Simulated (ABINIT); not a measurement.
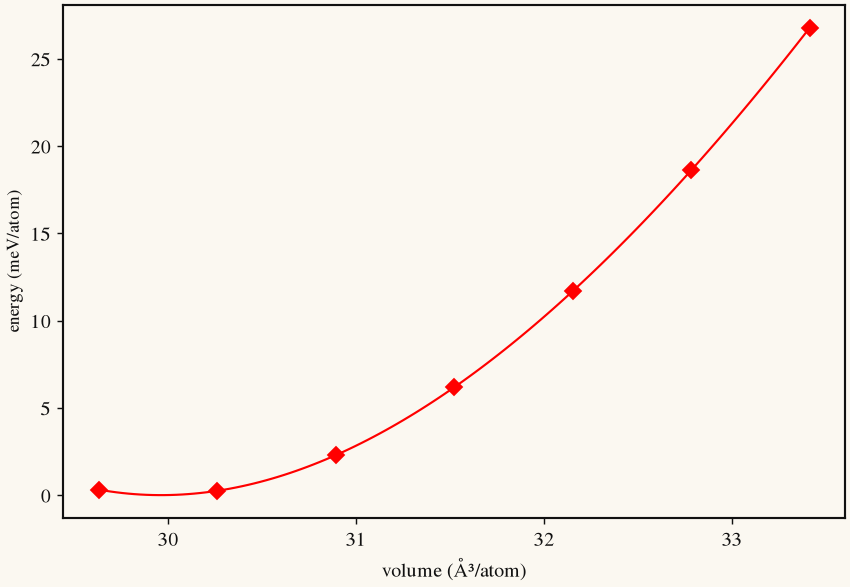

Plotted: energy against volume for TlBr, space group Pm-3m (No. 221).

Starting cell:
```
CELL_PARAMETERS angstrom
3.98000 0.00000 0.00000
0.00000 3.98000 0.00000
0.00000 0.00000 3.98000
ATOMIC_POSITIONS crystal
Tl 0.00000 0.00000 0.00000
Br 0.50000 0.50000 0.50000
```

Method: plane-wave DFT, no spin polarisation; energies at scaled volumes of the given cell, shape and fractions fixed, counted from the fit's minimum, third-order Birch-Murnaghan fit (ABINIT 10.8.3). Level: PBEsol.

| setting | value |
| --- | --- |
| k mesh | 7×7×7 |
| occupations | Fermi–Dirac |
| smearing width | 0.05 eV |
| potentials | PseudoDojo NC SR PBEsol v0.4.1 standard |
| wave cutoff | 843.6 eV |

From this curve and the settings, what does the calculation give for the pressure at the same points?

The pressure falls from 0.30 GPa at volume 29.63 Å³/atom to −2.22 GPa at 33.41 Å³/atom, and changes sign near 29.96 Å³/atom.

```csv
volume (Å³/atom),pressure (GPa)
29.63,0.30
30.26,-0.27
30.89,-0.77
31.52,-1.21
32.15,-1.59
32.78,-1.93
33.41,-2.22
```

Note: pressures at fixed basis lie under the slope of the energies; spin-orbit coupling left out, heavy elements.

Time and hardware: the PBEsol equation of state behind this (2 atoms in its input) needed 52 s on 4 MPI ranks of Intel Xeon Platinum 8488C (Sapphire Rapids). Launch command: `mpirun --bind-to none -np 4 abinit run.abi > log 2>&1`. The host was shared, so the time is rough.
